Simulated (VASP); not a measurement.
System HgS (space group F-43m, No. 216); source of the atomic positions: coordinates from a relaxation with VASP Kohn-Sham DFT of a periodic cell, PBE0, VASP PAW PBE potentials, recommended (VASP 6.6.1).

```cif
data_structure
_symmetry_space_group_name_H-M 'F-43m'
_symmetry_Int_Tables_number 216
_cell_length_a 5.9315
_cell_length_b 5.9315
_cell_length_c 5.9315
_cell_angle_alpha 90.000
_cell_angle_beta 90.000
_cell_angle_gamma 90.000
_cell_volume 208.69
loop_
_atom_site_label
_atom_site_type_symbol
_atom_site_symmetry_multiplicity
_atom_site_Wyckoff_symbol
_atom_site_fract_x
_atom_site_fract_y
_atom_site_fract_z
_atom_site_occupancy
Hg1 Hg 4 a 0.00000 0.00000 0.00000 1
S1 S 4 c 0.25000 0.75000 0.75000 1
```

Describe the stacking along [111], with columns A (0, 0), B (1/3, 2/3), C (2/3, 1/3) of the hexagonal mesh spanned by (a − b)/2 and (b − c)/2.

Hg(A) – S(A) – Hg(B) – S(B) – Hg(C) – S(C) (six layers in 10.27 Å).

S layers alone: ABC, the cubic close-packed type.

Hg: three tetrahedral sites, counted in one hexagonal cell.

Polytype symbol 3C, the symbol of a tetrahedral polytype (number of double layers in the repeat and lattice).

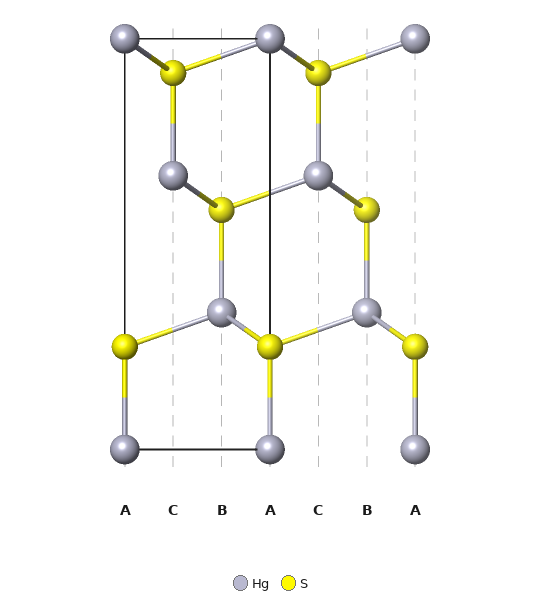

Projection along an edge of the hexagonal mesh, stacking direction [111] upwards. The dashed lines mark the three columns A (0, 0), B (1/3, 2/3) and C (2/3, 1/3). The box is the hexagonal cell of the face-centred cubic lattice. The sequence starts with the first layer at or above the cell's origin.

Time and hardware: the PBE0 cell relaxation behind this (2 atoms in its input) needed 30 min (wall time) on one MPI rank of Intel Xeon Platinum 8375C (Ice Lake). Command: `mpirun -np 1 vasp_std > vasp.out`. The host was shared with other jobs, which can slow a run.
